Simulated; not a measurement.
System: Zn4HO4 (distorted or defective cell).

```xyz
9
Lattice="5.6099 0.0000 0.0000 0.0000 5.6099 0.0000 0.0000 0.0000 3.2790" Properties=species:S:1:pos:R:3 pbc="T T T"
Zn    1.0189    1.0189    1.6395
Zn    4.5910    4.5910    1.6395
Zn    3.8239    1.7860    0.0000
Zn    1.7860    3.8239    0.0000
O     4.5915    1.0184    1.6395
O     1.0184    4.5915    1.6395
O     3.8233    3.8233    0.0000
O     1.7866    1.7866    0.0000
H     5.6094    3.8897    0.0000
```

Not relaxed (largest force component 0.9 eV/Å); computed pressure about 4 GPa in this cell; computed without spin polarisation; PAW files of the earlier set (soft_1).

Method: DFT PBE, scalar-relativistic, plane waves, PAW.

Q: Predict the valence pseudo-density and electron localisation function between the atoms.

A: Zn–H (1.79 Å): the density is about 0.56 e/Å³ at the midpoint; the ELF climbs to about 1 towards the hydrogen.
Zn–O (2.04 Å): the density is about 0.53 e/Å³ at the midpoint; the ELF peaks at about 0.85 in the valence shell of O, 0.6 Å from its nucleus, and is about 0.20 at the midpoint; no shared electron pair shows on this line.

Q: Metal or insulator at this level of theory?

A: It has no gap at the Fermi level at this level of theory.

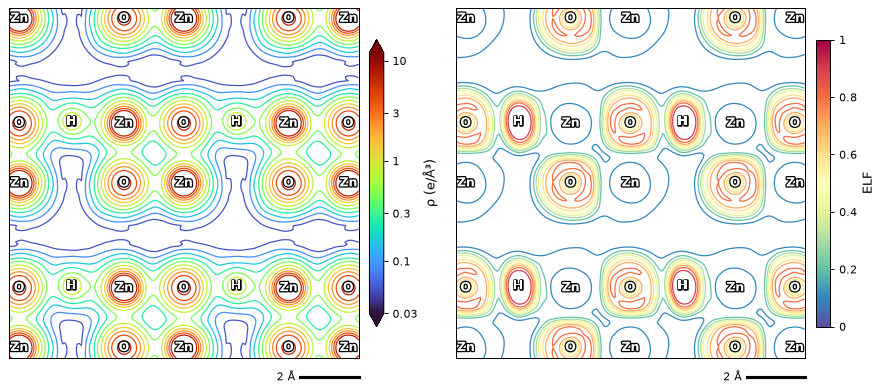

Computed valence pseudo-density and electron localisation function on the (001) plane of the calculation cell, in this order. 

Run time: the PBE single point behind this (9 atoms in its input) took 21 s of wall time on 4 threads of Arm Neoverse N1, with a peak memory of 0.49 GiB. Launch command: `dft run input.yaml --threads 4 --pin off --max-ram 8192MiB --backend cpu --events-out ev --progress --plain --runs-dir out`. The host was shared with other jobs. The program was a development build.
